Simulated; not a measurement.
System: BaTiO₃, space group Pm-3m (No. 221).

Starting cell:
```yaml
crystal:
  lattice:
    - [-4.01923, 0.00000, 0.00000]
    - [0.00000, 4.01923, 4.01928]
    - [0.00000, 4.01923, -4.01928]
  atoms:
    - { symbol: Ba, position: [0.00000, 0.00000, 0.00000] }
    - { symbol: Ba, position: [0.00000, 0.50000, 0.50000] }
    - { symbol: Ti, position: [0.50000, 0.50000, 0.00000] }
    - { symbol: Ti, position: [0.50000, 0.00000, 0.50000] }
    - { symbol: O, position: [0.50000, 0.25000, 0.25000] }
    - { symbol: O, position: [0.50000, 0.75000, 0.75000] }
    - { symbol: O, position: [0.50000, 0.25000, 0.75000] }
    - { symbol: O, position: [0.50000, 0.75000, 0.25000] }
    - { symbol: O, position: [0.00000, 0.50000, 0.00000] }
    - { symbol: O, position: [0.00000, 0.00000, 0.50000] }
```

Displacement pattern for amplitude 1 (x, y, z for each atom, in the order of the cell):
```tsv
atom	x	y	z
Ba1	-0.01	0.00	0.00
Ba2	-0.01	0.00	0.00
Ti3	0.19	0.00	0.00
Ti4	0.19	0.00	0.00
O5	-0.74	0.00	0.00
O6	-0.74	0.00	0.00
O7	-0.74	0.00	0.00
O8	-0.74	0.00	0.00
O9	1.00	0.00	0.00
O10	1.00	0.00	0.00
```

Calculation: a normal mode of the cell frozen into a crystal at growing amplitude, by plane-wave density functional theory with PAW datasets, free energies less that of the undisturbed cell, pressure positive in compression; scalar-relativistic. Level: PBE, no spin polarisation.

- wave cutoff: 420 eV
- k mesh: 8×6×6
- occupations: Gaussian
- smearing width: 0.05 eV
- k shift: (0, 0, 0) (mesh steps)
- start: relaxed

The points at mode amplitude −0.15, −0.05, 0.1 and 0.2 follow from computed ones by symmetry.

What does the calculation give for the energy change, force along the mode, pressure and gap on the k mesh against mode amplitude? The mode amplitude takes the values −0.200, −0.150, −0.100, −0.050, 0.000, 0.025, 0.050, 0.075, 0.100, 0.125, 0.150, 0.175, 0.200 Å.

The energy rises on both sides of the starting structure, which is therefore the lowest of these points. The energy change is 1081.4 meV/cell at mode amplitude −0.200 Å and 1081.4 meV/cell at 0.200 Å; the lowest computed point is at mode amplitude 0.000 Å (0.0 meV/cell), and no other minimum shows. The force along the mode falls from 10.9 eV/Å at mode amplitude −0.200 Å to −10.9 eV/Å at 0.200 Å, and changes sign near 0.000 Å. The pressure goes from 2.275 GPa at mode amplitude −0.200 Å to 2.275 GPa at 0.200 Å, not monotonically, with a low of 0.002 GPa at 0.000 Å. The gap on the k mesh stays open and runs from 1.745 eV at mode amplitude −0.200 Å to 1.745 eV at 0.200 Å, with its largest value, 1.784 eV, at 0.000 Å.

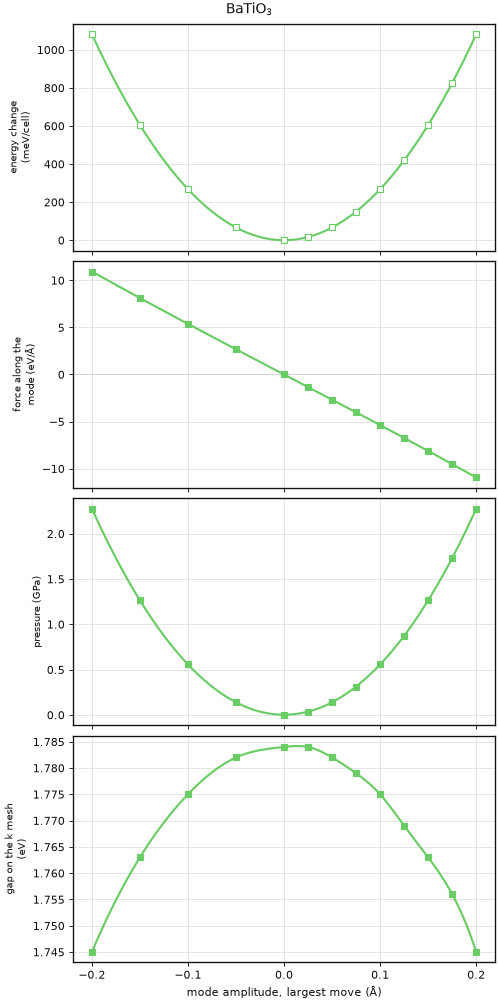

Time and hardware: 9 of the runs behind this (PBE single point; inputs of 10 atoms) took 13 to 25 s of wall time each (median 18 s), on 2 threads of Intel Xeon Platinum 8259CL (Skylake/Cascade Lake). Launch command: `dft run input.yaml --threads 2 --pin off --max-ram 5120MiB --backend cpu --events-out ev --progress --plain --runs-dir out`. The hosts were shared with other jobs. The program was a development build.
